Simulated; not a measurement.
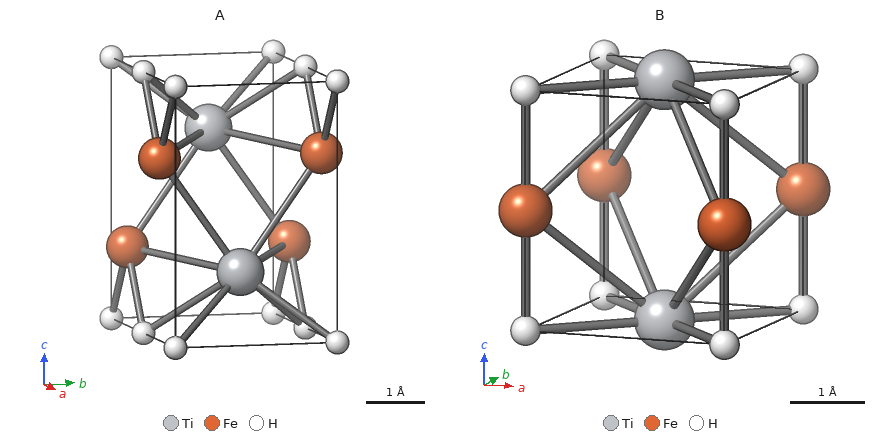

Two structures of TiFeH, each relaxed to rest (conventional cells in solid outline, small ones repeated, not to one scale). Method: DFT PBE, scalar-relativistic, plane waves, PAW, without spin polarisation (spin-restricted runs, not always the ground states).

> Which two forms are compared?

A: 6 atoms a cell on a primitive orthorhombic lattice, Pmma. B: 3 atoms a cell on a primitive tetragonal lattice, P4/mmm.

> Which polymorph is favoured?

A is lower, by 38 meV/atom at this level of theory (energies at zero smearing). Volumes: A 9.4, B 9.5 Å³/atom.

Run times: of two timed runs behind this (PBE cell relaxation), the shorter took 32 s of wall time and the longer 43 s, on 2 threads of Arm Neoverse V1 or Arm Neoverse V2. Shared hosts; development build.
